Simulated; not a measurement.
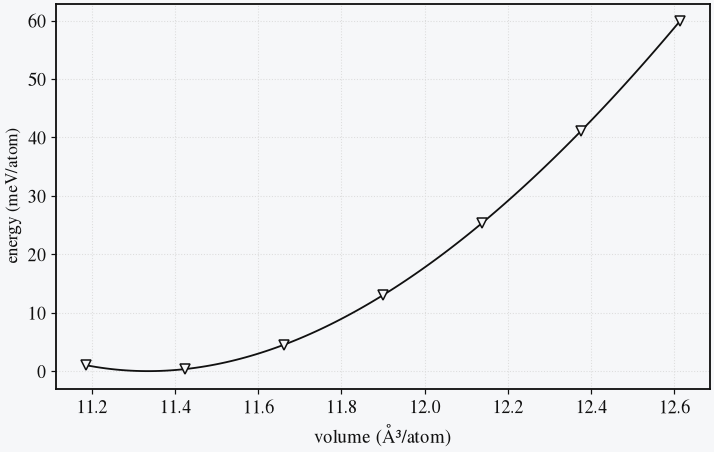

The plot gives the computed energy against volume for ZnO, space group P6_3mc (No. 186).

The given structure:
```yaml
crystal:
  lattice:
    - [3.24931, 0.00000, 0.00000]
    - [-1.62465, 2.81398, 0.00000]
    - [0.00000, 0.00000, 5.20571]
  atoms:
    - { symbol: Zn, position: [0.66667, 0.33333, 0.00000] }
    - { symbol: Zn, position: [0.33333, 0.66667, 0.50000] }
    - { symbol: O, position: [0.33333, 0.66667, 0.87901] }
    - { symbol: O, position: [0.66667, 0.33333, 0.37901] }
```

Calculation: all-electron LAPW DFT, no spin polarisation; energies at scaled volumes of the given cell, shape and fractions fixed, counted from the fit's minimum, third-order Birch-Murnaghan fit. Level: LDA.

| setting | value |
| --- | --- |
| k mesh | 9×9×5 |
| occupations | Fermi–Dirac |
| smearing width | 0.05 eV |
| potentials | all electron LAPW, scalar relativistic |
| program settings | basis error eV/atom 0.002 |

This calculation gives: equilibrium volume 11.34 Å³/atom and bulk modulus 162 GPa.

Now the level changes from LDA to PBEsol. How do these quantities change?

The equilibrium volume rises from 11.34 to 11.77 Å³/atom (+3.8 %) and the bulk modulus falls from 162 to 145 GPa (−10 %).

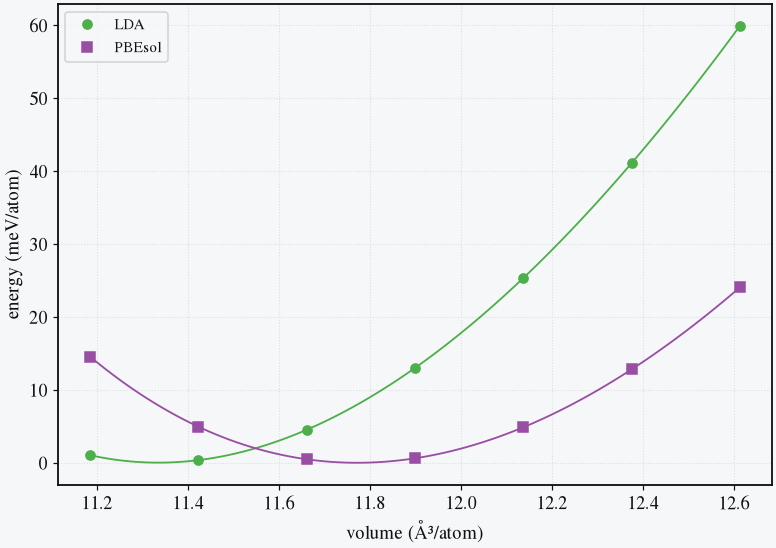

The two results together.

For both, limits of the calculation: the atomic fractions, and in a volume scan the shape, are frozen while scaling, which makes layered, chain and framework solids too stiff.

V0 and the bulk modulus come from third-order Birch–Murnaghan fits.

Wall-clock times with 4 atoms in the input: LDA equation of state, 88 s; PBEsol equation of state, 95 s. They ran on 2 threads of Intel Xeon 6975P-C (Granite Rapids). This isn't a like-for-like benchmark. The hosts were shared with other jobs. The program was a development build.
